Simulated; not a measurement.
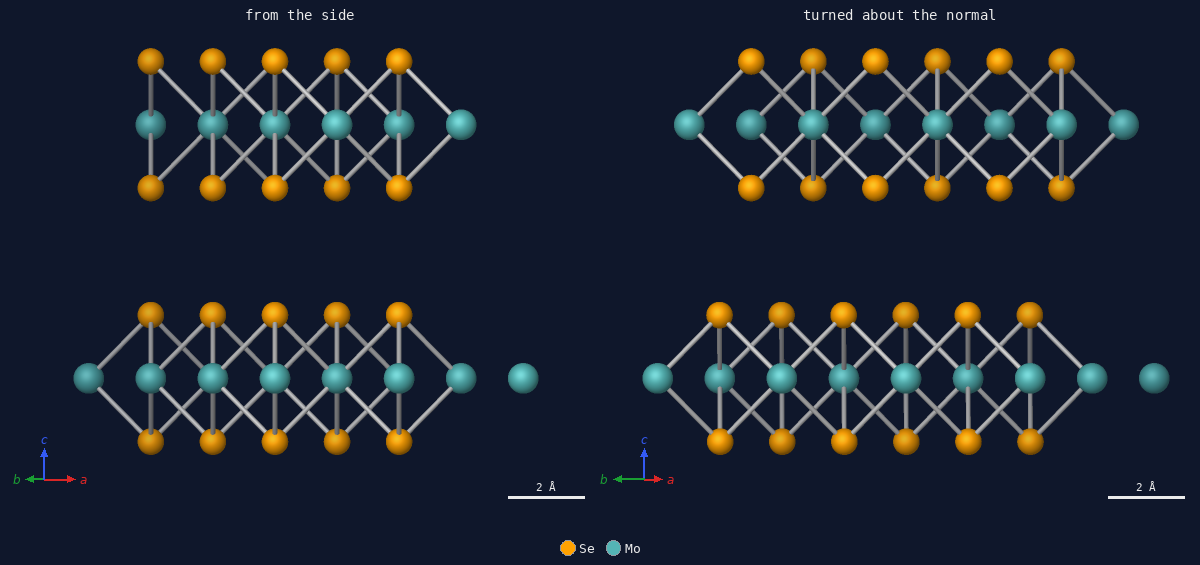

A ball-and-stick picture of a periodic slab, seen from the side and turned about the normal. The surface normal points up in side views; the vacuum is left out. 2×3 cells are drawn in the plane, with atoms at the edges repeated.

The cell holds 2 Mo, 4 Se.

> Which species face the vacuum on either side?

The top face ends in Se, the bottom face in Se. The two faces are alike.

> Read the thickness off the scale bar.

About 10 Å from the lowest to the highest atom.

> What layers make up the slab, from top to bottom?

Six planes: Se / Mo / Se / Se / Mo / Se.

The model was built from a structure based on an entry of the Crystallography Open Database, from which a slab or single sheet was cut. The atomic positions were relaxed with DFT PBE+D3(BJ), scalar-relativistic, plane waves, PAW, with some atoms or coordinates held.

Time and hardware: the PBE+D3(BJ) relaxation behind this (6 atoms in its input) needed 89 s of wall time on 4 threads of Intel Xeon Platinum 8488C (Sapphire Rapids), with a peak memory of 1.3 GiB. The host was shared with other jobs. The program was a development build.
